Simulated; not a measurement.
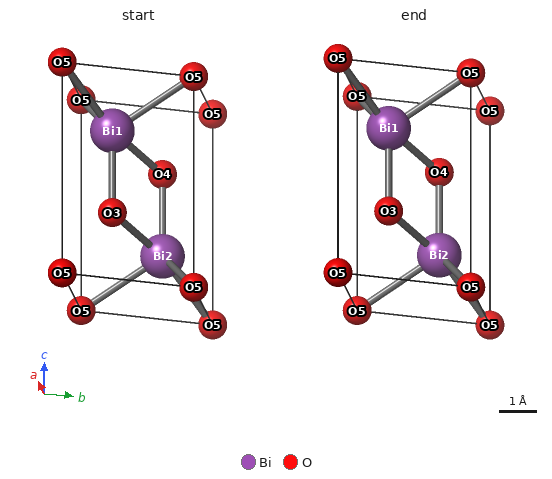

The structure of a crystal of Bi₂O₃ (set up in P-3m1) (coarse preliminary run) before (left) and after (right) a relaxation, at one scale.

A ball-and-stick model of the cell of the calculation, seen from a free direction.

Theory: DFT PBE, scalar-relativistic, plane waves, PAW.

Input
```yaml
crystal:
  lattice:
    - [3.85352326, 0.0, 0.0]
    - [-1.92676163, 3.33724904, 0.0]
    - [0.0, 0.0, 5.92725992]
  atoms:
    - { symbol: Bi, position: [0.66666667, 0.33333333, 0.75648236] }
    - { symbol: Bi, position: [0.33333333, 0.66666667, 0.24351764] }
    - { symbol: O, position: [0.66666667, 0.33333333, 0.36848128] }
    - { symbol: O, position: [0.33333333, 0.66666667, 0.63151872] }
    - { symbol: O, position: [0.0, 0.0, 0.0] }
basis:
  ecutwfc: 420
kpoints:
  mp_grid: { grid: [6, 6, 4] }
hamiltonian:
  xc: pbe
scf:
  occupations: { method: gaussian, width: 0.1 }
  lower_state_search: "off"
output:
  forces: true
  stress: true
  eigenvalues: true
relax:
  adjacent_minimum: "off"
  f_tol: 0.04
  max_steps: 70
  cell: { stress_tol: 0.4 }
```

Run as
```bash
dft run input.yaml --threads 1 --pin off --max-ram 2560MiB --backend cpu --events-out ev --progress --plain --runs-dir out
```

**Describe what moved and what it gained.**

After 3 accepted moves (6 points after the start) the energy has fallen by 7.5 meV per atom. The largest force component goes from 0.18 to 0.026 eV/Å. Pressure: 4.66 GPa at the start and 0.14 GPa at the end. The line search rejected the trial step at point 1 of the run. At 2 points the geometry stayed and the basis and grid were re-selected for the new cell (energy shift of 1.9 meV per atom at most each time). The largest moves relative to the cell, 0.007 Å, are those of Bi1 and Bi2. Bi1 goes along −c. Largest moves by element: Bi 0.007 Å, O 0.002 Å. Cell: a = b 3.854 → 3.890 Å (+0.9 %), c 5.927 → 6.021 Å (+1.6 %). Volume +3.5 %. Near-neighbour distances that change, for instance: Bi1–O5 2.652 → 2.686 Å, Bi1–O3 2.300 → 2.327 Å, Bi1–O4 2.345 → 2.367 Å. The space group stays P-3m1 (No. 164).

The PBE cell relaxation behind this (5 atoms in its input) took 11 s on one thread of Intel Xeon 6975P-C (Granite Rapids), with a peak memory of 0.4 GiB. The host was shared, and the program was a development build.
